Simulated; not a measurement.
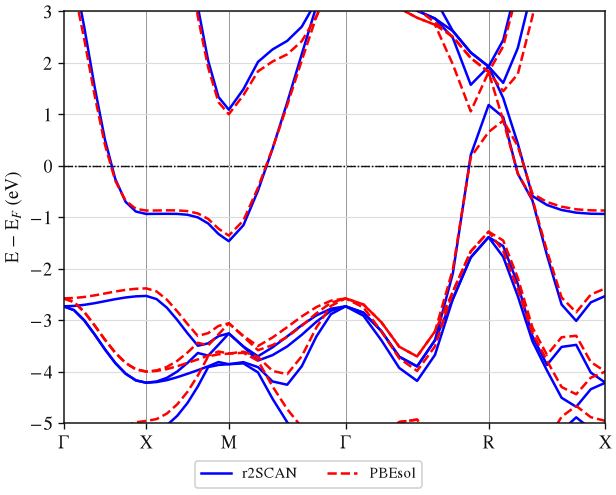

Band structures of CsCl-type PtAl, space group Pm-3m, 2 atoms in the cell (cubic a = 3.092 Å), by two methods on the same cell. Each is counted from its own Fermi level.

What changes from one method to the other?

Answer. Both give a metal. Levels within 1 eV of the Fermi level in either run differ by 0.09 eV on average and by 0.52 eV at most (at R). Filled levels 1 to 5 eV under it lie 0.18 eV higher on average in PBEsol than in r2SCAN.

Settings. r2SCAN: all-electron LAPW, no spin polarisation, no spin-orbit coupling, 9×9×9 k mesh, Fermi-Dirac smearing of 0.05 eV. PBEsol: all-electron LAPW, no spin polarisation, no spin-orbit coupling, 9×9×9 k mesh, Fermi-Dirac smearing of 0.05 eV.

The cell is at −5 GPa in r2SCAN and −6 GPa in PBEsol. Spin-orbit coupling is left out, which matters for Pt. Most measured crystals of this composition in the Crystallography Open Database have another space group (No. 198).

Wall time of the runs with 2 atoms in the input: r2SCAN band structure, 11 s on one thread of Intel Xeon Platinum 8488C (Sapphire Rapids); PBEsol band structure, 13 s on one thread of Arm Neoverse V1. This isn't a like-for-like benchmark. The hosts were shared, so the times are rough. The program was a development build.
